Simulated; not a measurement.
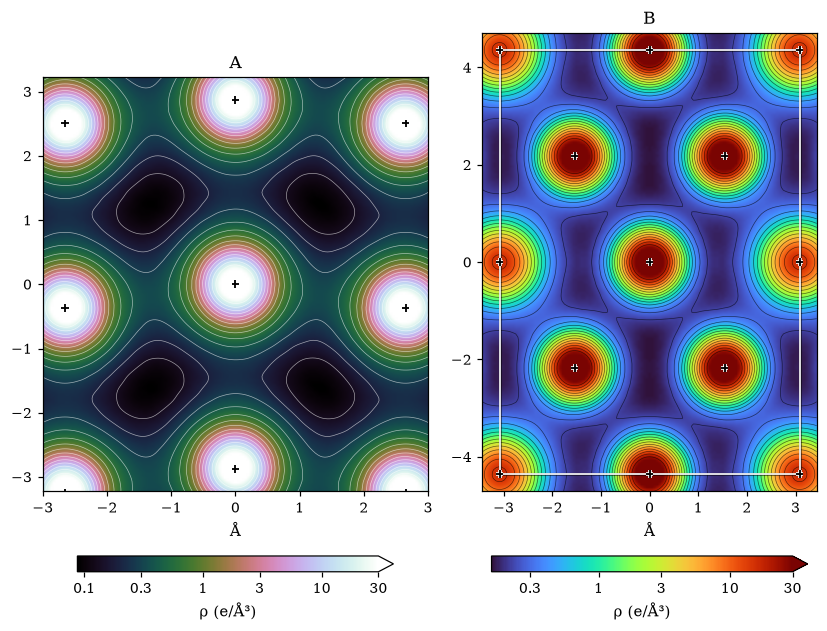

The valence electron density of 2 systems, each on a plane through atoms (crosses mark nuclei in the plane).

Computed with Kohn-Sham DFT of a periodic cell, PBE, built-in PAW.

System 1: Ge, the (100) plane of the conventional cell. Space group Imma; a structure from a database of computed crystals, not necessarily the ambient phase.

System 2: Cu₃Sn, the (110) plane of the conventional cell. Space group Fm-3m; a structure from a database of computed crystals, not necessarily the ambient phase.

```xyz
16
Lattice="6.1661 0.0000 0.0000 0.0000 6.1661 0.0000 0.0000 0.0000 6.1661" Properties=species:S:1:pos:R:3 pbc="T T T"
Sn    0.0000    0.0000    0.0000
Sn    3.0830    3.0830    0.0000
Sn    3.0830    0.0000    3.0830
Sn    0.0000    3.0830    3.0830
Cu    1.5415    1.5415    1.5415
Cu    4.6245    4.6245    1.5415
Cu    4.6245    1.5415    4.6245
Cu    1.5415    4.6245    4.6245
Cu    4.6245    1.5415    1.5415
Cu    1.5415    4.6245    1.5415
Cu    1.5415    1.5415    4.6245
Cu    4.6245    4.6245    4.6245
Cu    3.0830    0.0000    0.0000
Cu    0.0000    3.0830    0.0000
Cu    0.0000    0.0000    3.0830
Cu    3.0830    3.0830    3.0830
```

Which map belongs to which system?

Panel A is system 1, Ge: the plane holds Ge. Ge–Ge (2.68 Å): ρ is about 0.33 e/Å³ halfway. Panel B is system 2, Cu₃Sn: the plane holds Sn and Cu. Cu–Sn (2.67 Å): the density is about 0.29 e/Å³ at the midpoint.

Timing: of two timed runs behind this (PBE single point; inputs of 2 to 4 atoms), the shorter needed 3.2 s of wall time and the longer 5.7 s, on 2 threads of Arm Neoverse V1. Launch command: `dft run input.yaml --threads 2 --pin off --max-ram 5632MiB --backend cpu --events-out ev --progress --plain --runs-dir out`. The hosts were shared, and the program was a development build.
